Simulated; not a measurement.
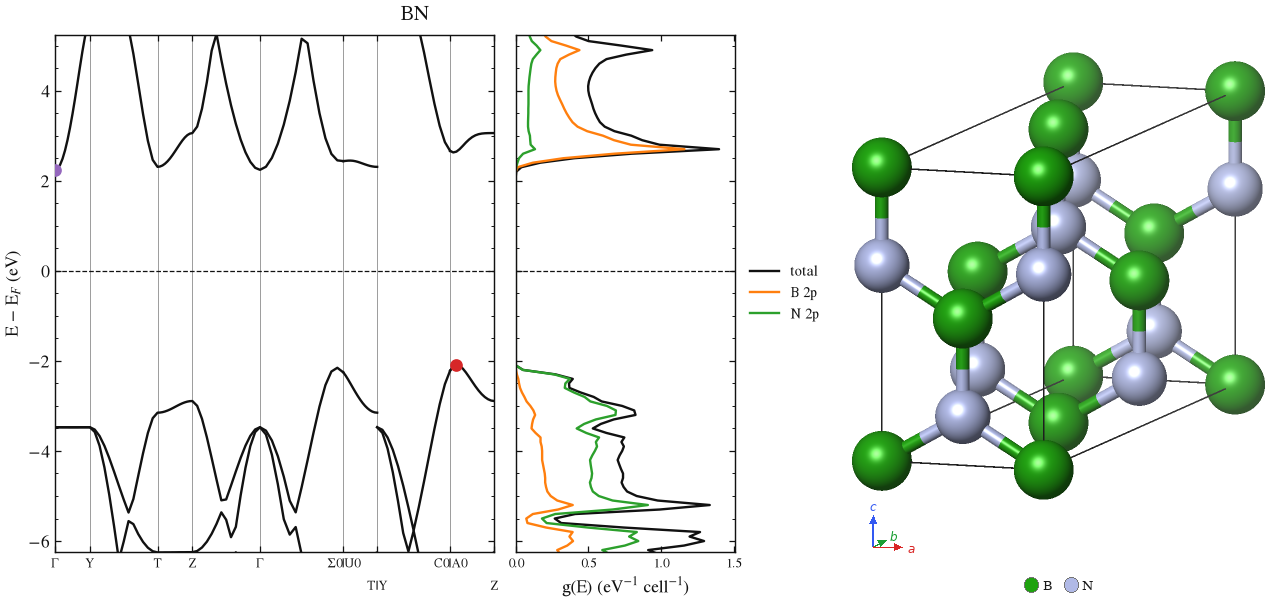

What does this figure show?

Band structure and density of states of BN, space group Fmm2, 2 atoms in the cell, beside the structure. Level of theory: DFT PBE, scalar-relativistic, plane waves, PAW, no spin polarisation, 10×10×10 k mesh, 420 eV cutoff, Gaussian smearing of 0.02 eV. Energies are counted from the Fermi level. The partial curves are projected on Löwdin-orthogonalised atomic shells.

An insulator. The gap along this path is 4.33 eV and indirect, from the valence-band top between A0 and Z to the conduction-band bottom at Γ; the smallest direct gap is 4.61 eV, between Γ and Σ0. The direct gaps are 5.71 eV at Γ, 5.95 eV at Z and 5.46 eV at T. By projected weight, the top eV of the valence band is N 2p almost alone; the bottom eV of the conduction band is B 2p (85 %).

A run of the PBE single point behind this (2 atoms in its input) took 32 s of wall time on one thread of Arm Neoverse V2, with a peak memory of 0.32 GiB. The host was shared, so the time is rough. The program was a development build.
